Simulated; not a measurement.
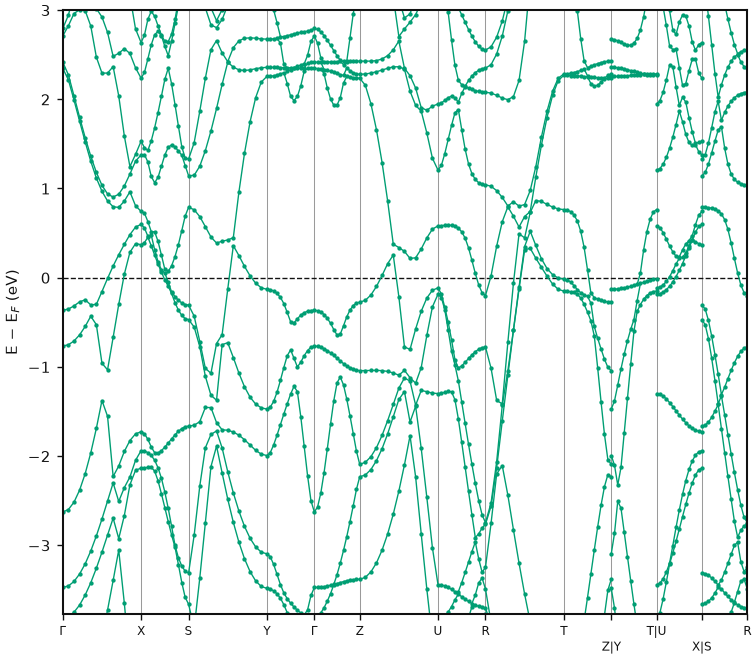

Band structure. Energies are counted from the Fermi level.

Which system does the plot belong to?
A. AlB2-type ZrB₂, space group P6/mmm, 3 atoms in the cell (a = 3.170 Å, c = 3.533 Å (hexagonal axes)); r2SCAN
B. wurtzite AlN, space group P6_3mc, 4 atoms in the cell (a = 3.113 Å, c = 4.981 Å (hexagonal axes)); PBE0
C. TiAl₃, space group Pmm2 (No. 25), 4 atoms in the cell (a = 2.84 Å, b = 4.68 Å, c = 4.90 Å, α = 90.00°, β = 90.00°, γ = 90.00°); PBEsol

C. A metal: bands cross the Fermi level along this path. At Z the nearest levels lie 0.27 eV below and 2.24 eV above the Fermi level. A primitive orthorhombic lattice: the path Γ–X–S–Y–Γ–Z–U–R–T–Z|Y–T|U–X|S–R runs through the special points of its Brillouin zone.

PBEsol, built-in PAW, no spin polarisation, no spin-orbit coupling, 9×6×6 k mesh, 420 eV cutoff, Fermi-Dirac smearing of 0.05 eV.

The PAW data sets were made with another functional. The cell comes from a database of computed structures, and whether it is the stable form of this composition wasn't checked. Bands are joined in order of energy, so crossings between the computed points show as kinks or gaps. In reduced coordinates of the cell that was run, X is (0.5, 0, 0), S is (0.5, 0.5, 0), Y is (0, 0.5, 0), Z is (0, 0, 0.5), U is (0.5, 0, 0.5), R is (0.5, 0.5, 0.5) and T is (0, 0.5, 0.5).

Wall time of the runs: r2SCAN band structure (3 atoms), 3.4 s on 2 threads of Arm Neoverse V1; PBEsol band structure (4 atoms), 23 s on 2 threads of Arm Neoverse N1; PBE0 band structure (4 atoms), 11 min on 2 threads of Intel Xeon at 2.5 GHz (Skylake/Cascade Lake). This isn't a like-for-like benchmark. The hosts were shared with other jobs. The program was a development build.
